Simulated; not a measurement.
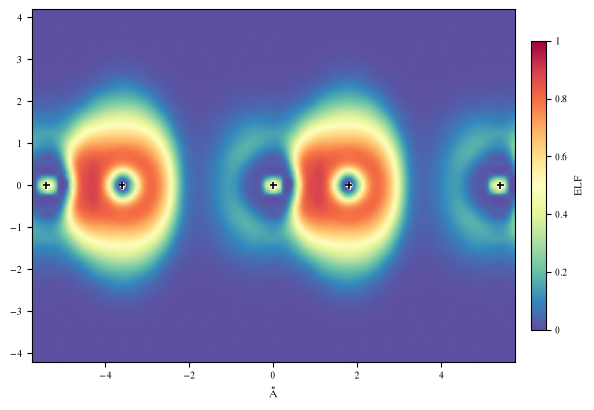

The electron localisation function on a plane through atoms (crosses mark nuclei in the plane).

The calculation used an electronic-structure code, DFT PBE+D3(BJ), scalar-relativistic, plane waves, PAW.

Candidates:
A. Sb (slab), a = 4.07 Å, b = 4.07 Å, c = 28.00 Å, α = 90.00°, β = 90.00°, γ = 120.00°. PAW files of the earlier set (soft_1).
B. InSe (slab), a = 4.03 Å, b = 4.03 Å, c = 28.27 Å, α = 90.00°, β = 90.00°, γ = 120.00°. PAW files of the earlier set (soft_1).
C. AlN (slab), a = 6.24 Å, b = 6.24 Å, c = 15.50 Å, α = 90.00°, β = 90.00°, γ = 120.00°. PAW files of the earlier set (soft_1).

Q: Which system is this?

A: Candidate C: AlN on the (110) plane of the calculation cell, a cut from vacuum to vacuum, which holds Al and N. Al–N (1.80 Å): the ELF peaks at about 0.90 in the valence shell of N, 0.7 Å from its nucleus, and is about 0.90 at the midpoint.

Timing: 3 timed runs behind this (inputs of 2 to 8 atoms) took 9.2 to 77 s of wall time each, on one thread of Arm Neoverse V2 or Intel Xeon 6975P-C (Granite Rapids). The hosts were shared with other jobs. The program was a development build.
